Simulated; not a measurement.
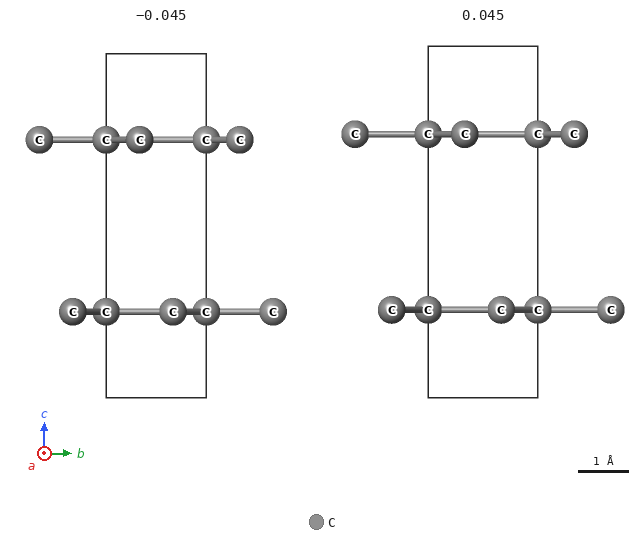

A crystal of C (set up in P6_3/mmc), under biaxial strain in the a–b plane (c relaxed, atoms fixed by symmetry), with energies (extrapolated to zero smearing) counted from the relaxed crystal, which is the row at zero. The picture shows the first and the last member. The picture is a ball-and-stick view of the cell of the calculation, seen along the a axis.

Computed with an electronic-structure code: DFT r2SCAN, scalar-relativistic, plane waves, PAW. (plane-wave cutoff 500 eV; k-point mesh 24 × 24 × 8; occupations gaussian; smearing width 0.1 eV; no spin polarisation; force threshold 0.008 eV/Å)

```json
{"strain": "−0.045", "energy (meV/atom)": "160.14", "a (Å)": "2.345", "c (Å)": "6.975"}
{"strain": "−0.03", "energy (meV/atom)": "68.48", "a (Å)": "2.382", "c (Å)": "7.004"}
{"strain": "−0.015", "energy (meV/atom)": "?", "a (Å)": "?", "c (Å)": "?"}
{"strain": "0.0", "energy (meV/atom)": "0.00", "a (Å)": "2.456", "c (Å)": "7.036"}
{"strain": "0.015", "energy (meV/atom)": "15.19", "a (Å)": "2.493", "c (Å)": "7.080"}
{"strain": "0.03", "energy (meV/atom)": "58.61", "a (Å)": "2.529", "c (Å)": "7.100"}
{"strain": "0.045", "energy (meV/atom)": "127.10", "a (Å)": "2.566", "c (Å)": "7.127"}
```

Fill in the missing row.

A parabola through three neighbouring rows (−0.045, −0.03, 0.0) gives, with Lagrange weights, (−0.3333)(160.14) + (1.0000)(68.48) + (0.3333)(0.00) = 15.11 meV/atom. The calculation gives 16.49 meV/atom (a = 2.419 Å, c = 7.028 Å). The estimate is 1.38 meV/atom too low. From the first member to the last: C–C 1.354 → 1.482 Å.

The whole series:

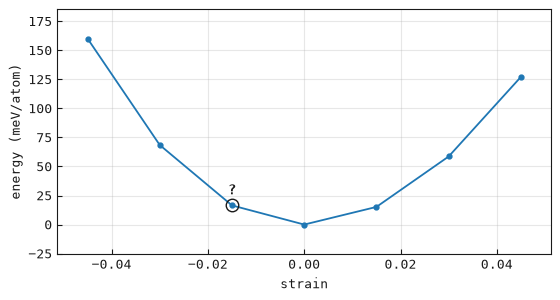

Whether another phase lies lower wasn't checked.

Limits of the set-up: without a dispersion correction the spacing of layers or molecules that only dispersion holds together is unreliable.

Wall times with 4 atoms in the input, where recorded: r2SCAN single point, 22 s on one thread of Intel Xeon Platinum 8259CL (Skylake/Cascade Lake); r2SCAN cell relaxation (6 runs), 61 s to 2.4 min each on one thread of Arm Neoverse V2. Launch command: `dft run input.yaml --threads 1 --pin off --max-ram 2560MiB --backend cpu --events-out ev --progress --plain --runs-dir out`. Each time covers all that its run computed. The hosts were shared with other jobs. The program was a development build.
